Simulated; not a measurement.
# WS2: single-point calculation

System: WS2 (P1, 3 atoms in the cell).
Method: DFT PBEsol, scalar-relativistic, plane waves, PAW, no spin polarisation.

The structure derives from a Materials Project entry. It belongs to a series of runs on one base structure; here: mode 4 (289.9 1/cm) frozen in, largest displacement +0.037 A. Figures and captions count atoms from 1; the log counts them from 0 in places.

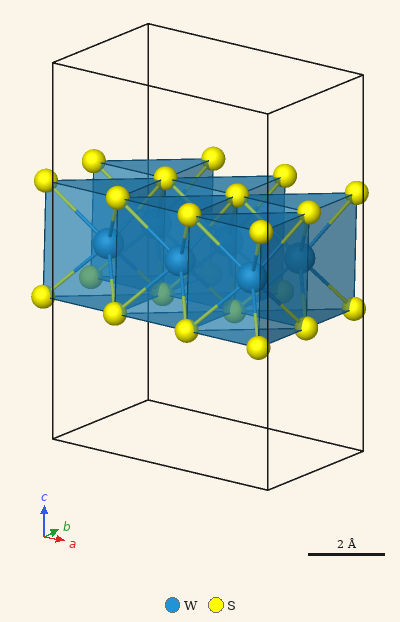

Fig. 1: The structure as given in the input (polyhedral view of the 3 × 2 repeat of the cell, with the vacuum cut short, seen slightly off an axis; polyhedra are completed across the faces of the cell). An atom can appear more than once, as a periodic image.

**Results in brief**

- outcome: converged
- space group (tolerance 0.01 Å): P1 (1)
- electrons treated: 26
- free energy: −12029.0259 eV
- Fermi energy: 1.113 eV
- gap on the k-point mesh: 1.77 eV
- pressure: −1.05 GPa
- largest force (length of the vector): 0.394 eV/Å
- hardware: 2 threads of Intel Xeon (Granite Rapids), 192 GiB of memory available, shared host
- wall time: 11 s (CPU time 22 s)
- peak memory: 0.66 GiB

**Remarks**

Spin–orbit coupling is left out, which matters for W.

**The input**
```yaml
crystal:
  lattice:
    - [3.1835163552, 0.0, 0.0]
    - [-1.5917581776, 2.7570060369, 0.0]
    - [0.0, 0.0, 16.95057789]
  atoms:
    - { symbol: W, position: [0.3333333333, 0.6666666667, 0.0] }
    - { symbol: S, position: [0.6535284225, 0.3237154711, 0.90799949] }
    - { symbol: S, position: [0.6798049108, 0.3429511956, 0.09200051] }
basis:
  ecutwfc: 420
kpoints:
  mp_grid: { grid: [12, 12, 2] }
hamiltonian:
  xc: pbesol
scf:
  occupations: { method: gaussian, width: 0.05 }
output:
  forces: true
  stress: true
  eigenvalues: true
  write_density: true
  write_potential: true
  elf: true
  volumetric_format: npy
```

Launched with:
```bash
dft run input.yaml --threads 2 --pin off --max-ram 5120MiB --backend cpu --events-out ev --progress --plain --runs-dir out
```

**The program's output**
```
Engine: dft, x86_64-unknown-linux-gnu
Pseudopotentials: kind: paw
Pseudopotential: W, paw, valence charge 14, recommended cutoff 420 eV (normal), W.paw
Pseudopotential: S, paw, valence charge 6, recommended cutoff 420 eV (normal), S.paw
Functional definition: PBEsol
  exchange = pbesol_x
  correlation = pbesol_c
Crystal: 3 atoms, lattice volume = 148.775 Å³
Basis set: ecut = 420 eV, 2937 PW (Γ), exchange–correlation on 48×48×240 points (8 copies of the dense FFT grid, shifted against one another)
Bands: 17, of which v1, the nominal top of the filled ones, is band 13 counted from 1 (12 counted from 0)
Symmetry: 1 space group operations
Space group: P1 (ITA 1), of the structure as read, at distance tolerance 5.3e-5 Å
k-points: 148 of 288 (time reversal used)
Non-local potential: W, projectors of the file, l = 0: 3, l = 1: 2, l = 2: 2, l = 3: 1
Non-local potential: S, projectors of the file, l = 0: 2, l = 1: 2, l = 2: 2
PAW form: soft (Blöchl's): semilocal exchange-correlation on the pseudo side does not see the compensation charge
PAW frozen core: W, regenerated for the run's functional, and the local potential with it (the file was generated under x = pbe(κ = 0.804, μ = 0.2195149727645171), c = pbe(β = 0.06672455060314922))
PAW frozen core: S, regenerated for the run's functional, and the local potential with it (the file was generated under x = pbe(κ = 0.804, μ = 0.2195149727645171), c = pbe(β = 0.06672455060314922))
PAW one-centre angular grid: W, 590 points (default); XC on 64 Gauss nodes
PAW one-centre angular grid: S, 110 points (default); XC on 64 Gauss nodes
Initial density: superposition of atomic densities (neutral atoms: chi_scale 0, normalization atom), corrected by the library's trained network
Initial wavefunctions: pseudopotential atomic-orbital guess
Functional: x = pbesol(κ = 0.804, μ = 0.12345679012345678), c = pbesol(β = 0.046)
SCF iter   1: F=—  HF=-12029.034689 eV  |F-HF|=—  |Δ(HF+E_count)|=         —  Δρ=5.53e-3  dr2=1.06e-1  ethr=1.77e-3  ⟨swp⟩=9.3  Hψ=18297  notcnv=0
preconditioner: auto → none  [insulator: Δε(μ)=1.671 eV  Ē_g=8.661 eV  σ=0.050 eV  W_gap=1.00  n_scr=10 (ndim 8)  ℏωp=12.9 eV  f_vac=0.610  D(μ)=0.00/eV (n_scr^D=0)  ε∞_Penn≈3.2]
SCF iter   2: F=—  HF=-12029.080031 eV  |F-HF|=—  |Δ(HF+E_count)|=   4.53e-2  Δρ=7.97e-3  dr2=3.54e-1  ethr=4.09e-4  ⟨swp⟩=3.3  Hψ=6127  notcnv=0  recentre
SCF iter   3: F=—  HF=-12029.022396 eV  |F-HF|=—  |Δ(HF+E_count)|=   5.76e-2  Δρ=1.98e-3  dr2=3.95e-3  ethr=4.09e-4  ⟨swp⟩=3.0  Hψ=4684  notcnv=0
SCF iter   4: F=—  HF=-12029.025777 eV  |F-HF|=—  |Δ(HF+E_count)|=   3.38e-3  Δρ=3.85e-4  dr2=1.14e-4  ethr=1.52e-5  ⟨swp⟩=2.1  Hψ=4746  notcnv=0
SCF iter   5: F=—  HF=-12029.025894 eV  |F-HF|=—  |Δ(HF+E_count)|=   1.17e-4  Δρ=1.25e-4  dr2=9.10e-6  ethr=4.37e-7  ⟨swp⟩=2.8  Hψ=5118  notcnv=0
SCF iter   6: F=—  HF=-12029.025878 eV  |F-HF|=—  |Δ(HF+E_count)|=   1.60e-5  Δρ=3.15e-5  dr2=8.75e-6  ethr=3.50e-8  ⟨swp⟩=2.2  Hψ=4509  notcnv=0
SCF iter   7: F=—  HF=-12029.025877 eV  |F-HF|=—  |Δ(HF+E_count)|=   7.03e-7  Δρ=2.13e-5  dr2=3.64e-6  ethr=3.36e-8  ⟨swp⟩=2.0  Hψ=2995  notcnv=0
SCF iter   8: F=—  HF=-12029.025876 eV  |F-HF|=—  |Δ(HF+E_count)|=   3.87e-7  Δρ=8.09e-6  dr2=3.46e-7  ethr=1.40e-8  ⟨swp⟩=1.7  Hψ=2752  notcnv=0
SCF iter   9: F=-12029.025876 eV  HF=-12029.025876 eV  |F-HF|=1.84e-9  |Δ(HF+E_count)|=   3.64e-9  Δρ=1.66e-6  dr2=9.85e-9  ethr=3.85e-10  ⟨swp⟩=13.2  Hψ=22872  notcnv=0
SCF 1 converged in 9 iterations: F = -12029.025876 eV  dr2 = 9.85e-9
  greatest PAW one-centre occupation: 1.000 electrons in one spin orbital (limit 2), on the W atom at site 0 (counted from 0), in its partial waves of l = 0
```

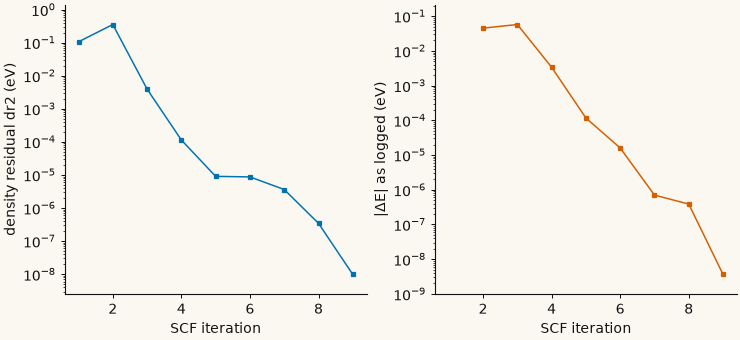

Fig. 2: Convergence of the self-consistent field: density residual dr2 and size of the energy change against the SCF iteration. The residual comes down, with one marked jump up, by a factor of about 3, at step 2.

```
SCF converged after 9 iterations
Free energy (F): -12029.025876 eV
Harris-Foulkes:  -12029.025876 eV  (|F-HF|=1.84e-9)
Internal energy: -12029.025876 eV  (E = F + TS)
E sigma→0 (E₀):  -12029.025876 eV
Fermi energy:    1.112546 eV
--- Per-component energies (eV) ---
  E_band       = -467.633088
  E_kinetic    = 665.231462
  E_local      = -12409.048486  (includes V_loc(G=0)·N_el)
  E_nonlocal   = 60.239000
  E_hartree    = 5883.621433
  E_xc         = -457.954782
  E_vxc        = -413.974898  (∫ρ·V_xc dr)
  E_paw        = -9604.439627  (= ΣΔE_a)
  E_vpaw       = -137.326101  (= ΣTr[D̂ρ^β])
  E_aug_tail   = -0.000063  (compensation charges beyond the density's cutoff)
  E_ewald      = 3832.979496
  E_core_change = 0.345691  (= ΣΔE_core)
  E_smearing   = -0.000000  (= −TS)
  E_closure    = -0.000000  (closes the sum)
  Σ components = -12029.025876   (vs F -12029.025876, Δ=0.00e0)
--- Forces (eV/Å), atoms counted from 1 ---
  atom   1  W      0.02303382    -0.00000010    -0.00066706
  atom   2  S      0.25109788     0.26261494     0.10794888
  atom   3  S     -0.27413258    -0.26261568    -0.10723743
  max |Σ_I F_I| component: 4.44e-5 eV/Å
--- Stress (GPa, compression-positive) ---
       -1.388834       0.001723      -0.882076
        0.001723      -1.388849      -0.882075
       -0.882075      -0.882075      -0.361409
  P = ⅓ Tr σ = -1.0464 GPa (-10.464 kbar)
--- Band table (eV; the first three rows and the last of 148) ---
  k-point 0: bands = ["-73.6721", "-37.9554", "-37.7995", "-37.7991", "-14.5398", "-12.8491", "-6.1299", "-2.6875", "-2.6784", "-1.8193", "-1.4254", "-1.4214", "0.2281", "3.0807", "3.0876", "3.3433", "3.3475"]
  k-point 1: bands = ["-73.6721", "-37.9554", "-37.7995", "-37.7991", "-14.5398", "-12.8491", "-6.1299", "-2.6875", "-2.6784", "-1.8193", "-1.4254", "-1.4214", "0.2281", "3.0807", "3.0876", "3.3433", "3.3475"]
  k-point 2: bands = ["-73.6710", "-37.9512", "-37.8224", "-37.8047", "-14.4243", "-12.8079", "-5.9933", "-2.9785", "-2.5771", "-2.2581", "-1.6030", "-1.1737", "0.1655", "2.9512", "3.0578", "3.2133", "3.3618"]
  k-point 147: bands = ["-73.6552", "-38.1347", "-37.8929", "-37.8788", "-12.3997", "-12.1192", "-6.2887", "-4.9180", "-4.2031", "-3.2109", "-1.8483", "-1.0397", "-0.6905", "3.0547", "3.5207", "4.2585", "4.9567"]
```

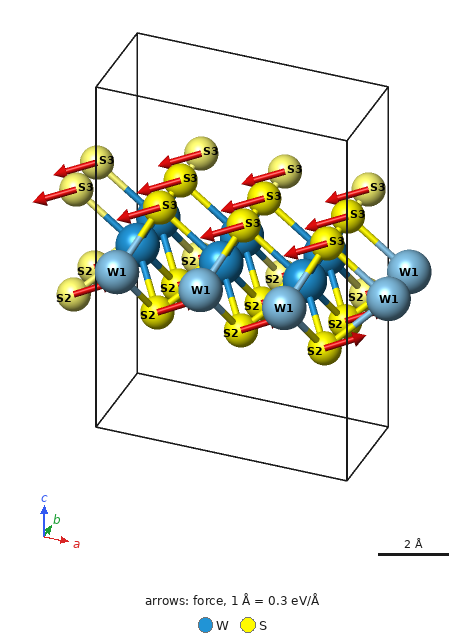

Fig. 3: Forces on the atoms as red arrows (ball-and-stick view of the 3 × 2 repeat of the cell, with the vacuum cut short, seen slightly off an axis; neighbours outside the cell are drawn fainter; atoms are numbered from 1 in the order of the input); the smallest are left out. The largest act on S3 (0.39 eV/Å); S2 (0.38 eV/Å). The geometry is not a stationary point of this energy.

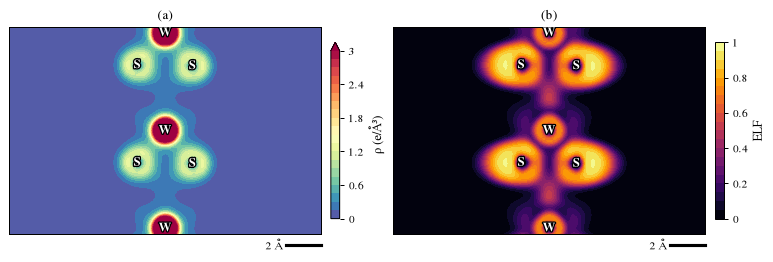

Fig. 4: (a) valence electron density; (b) electron localisation function on the (110) plane of the conventional cell. W–S (2.39 Å): ρ is about 0.65 e/Å³ halfway; the ELF is about 0.50 at the midpoint. W–S (2.43 Å): ρ is about 0.6 e/Å³ halfway; the ELF is about 0.50 at the midpoint. The density dies away to nearly zero in the voids. The ELF has a maximum of about 0.50 in the space between the atoms. The strong features right at W lie inside the PAW spheres (semicore, d or f shells) and say nothing about bonding. The plotted fields are those of the smooth pseudo-waves, so they aren't physical inside the PAW spheres.

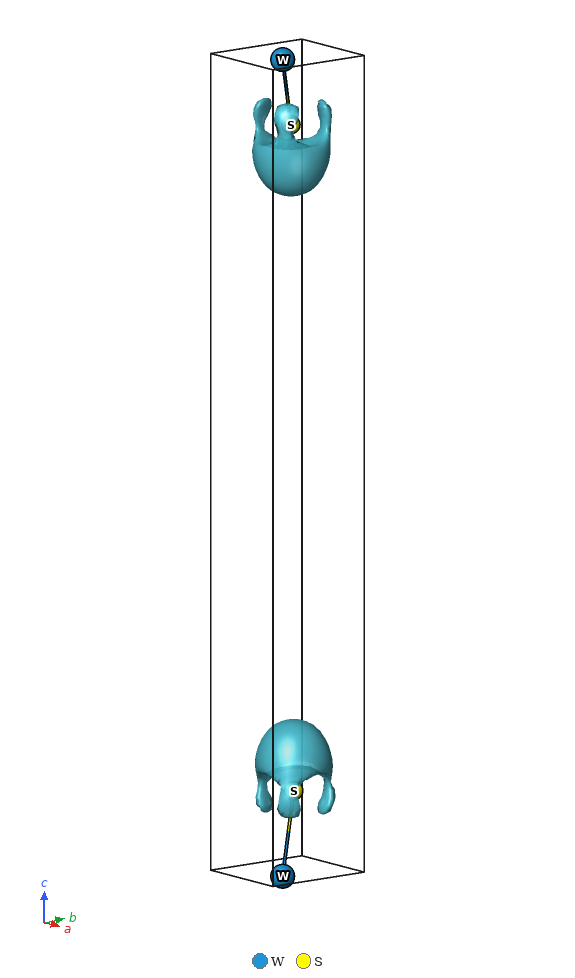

Fig. 5: Isosurface of the electron localisation function at 0.85 (cyan), seen slightly off an axis. Only the valence region is drawn (cores and ρ < 0.01 e/Å³ removed). Sticks mark near contacts. The outline is the cell set on symmetry axes. Values along some short contacts: W–S (2.38 Å): the ELF is about 0.50 at the midpoint. W–S (2.43 Å): the ELF is about 0.50 at the midpoint.
